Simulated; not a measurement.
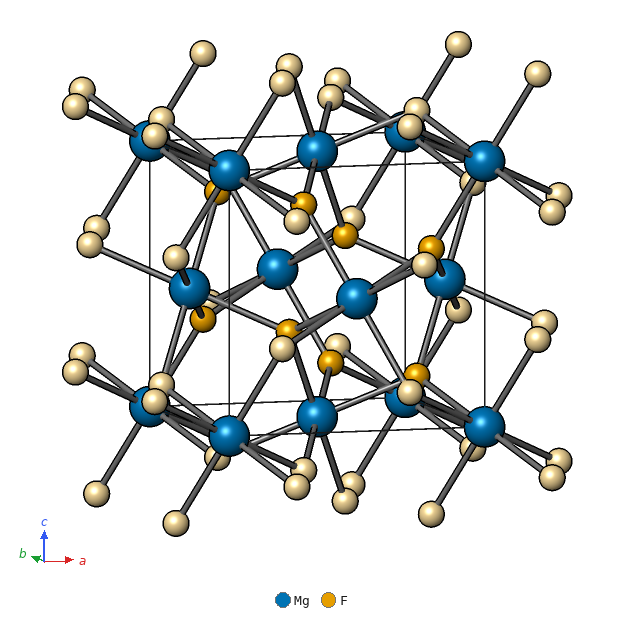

Crystal structure, ball-and-stick style, seen slightly off an axis. The frame is the conventional unit cell; atoms at its boundary are shown with their periodic copies. Atoms outside the box are added where they are bonded to one inside, in fainter colours.

MgF2, space group Pa-3 (No. 205), a = 4.935 Å, b = 4.935 Å, c = 4.935 Å, α = 90.00°, β = 90.00°, γ = 90.00°. It goes back to a structure listed in the Materials Project. Earlier steps of the study, as a rule a relaxation of our own, may have changed the cell and positions, so they can lie some per cent off the listed ones. An electronic-structure calculation with the program was run on it.

This one geometry was computed with an electronic-structure code (DFT, plane waves, PAW) at four levels of theory: HSE06, r2SCAN, PBE and PBE0. It was relaxed beforehand with r2SCAN.

Q: Which level gives the highest pressure at this volume, and what does that say about its equilibrium volume?

A: Highest: PBE (5.4 GPa), which points to the largest equilibrium volume. Lowest, with the smallest volume: r2SCAN (0.0 GPa). Levels within 0.5 GPa of each other can't be told apart.

Q: How does the band gap change with the level of theory?

A: PBE: a gap of 7.08 eV, direct; r2SCAN: a gap of 8.03 eV, direct; HSE06: a gap of 9.40 eV, direct; PBE0: a gap of 10.15 eV, direct.

Q: Collect the results in a table.

A:
| level | cutoff (eV) | k-mesh of the run's cell | gap (eV) | pressure (GPa) |
| --- | --- | --- | --- | --- |
| HSE06 | 420 | 4×4×4 | 9.40 | 1.2 |
| r2SCAN | 500 | 6×6×6 | 8.03 | 0.0 |
| PBE | 420 | 6×6×6 | 7.08 | 5.4 |
| PBE0 | 420 | 4×4×4 | 10.15 | 1.1 |

Gaps are taken on the k-mesh, the band path or extra points of each run.

Wall-clock times with 12 atoms in the input: r2SCAN single point, 16 s; PBE band structure, 16 s; PBE0 single point, 30 s; HSE06 single point, 57 s. They ran on one NVIDIA H100 GPU, with 2 threads of AMD EPYC 7R13 (Zen 3). This isn't a like-for-like benchmark. The hosts were shared, so the times are rough. The program was a development build.
